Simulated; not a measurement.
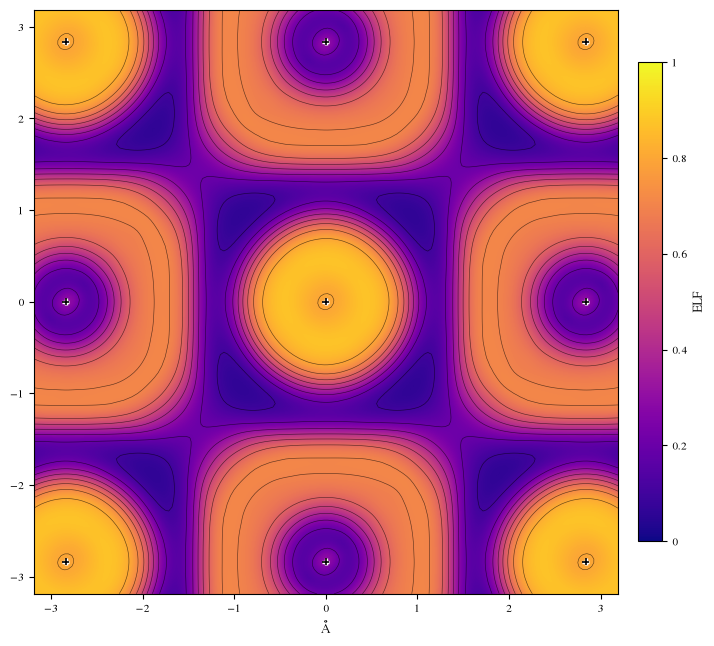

The ELF on a plane through atoms (crosses mark nuclei in the plane).

Computed with an electronic-structure code, DFT PBE, scalar-relativistic, plane waves, PAW.

Candidates:
A. NiH, a = 3.72 Å, b = 3.72 Å, c = 3.72 Å, α = 90.00°, β = 90.00°, γ = 90.00°. Space group Fm-3m; a cell that goes back to a database of computed crystals (as listed there, or changed since), not necessarily the ambient phase; computed without spin polarisation.
B. FeNi₃, a = 3.54 Å, b = 3.54 Å, c = 3.54 Å, α = 90.00°, β = 90.00°, γ = 90.00°. Space group Pm-3m; spin-polarised.
C. LuAs, a = 5.68 Å, b = 5.68 Å, c = 5.68 Å, α = 90.00°, β = 90.00°, γ = 90.00°. Space group Fm-3m; a cell that goes back to a database of computed crystals (as listed there, or changed since), not necessarily the ambient phase.

> Which system is this?

Candidate C: LuAs on the (100) plane of the conventional cell, which holds Lu and As. Lu–As (2.84 Å): the ELF is about 0.35 at the midpoint.

Wall times: PBE single point (2 runs, 2 atoms), 10 to 51 s each; PBE cell relaxation (4 atoms), 3.3 min. They ran on one thread (processor not recorded). The times give a sense of scale, and aren't a controlled comparison. The program was a development build.
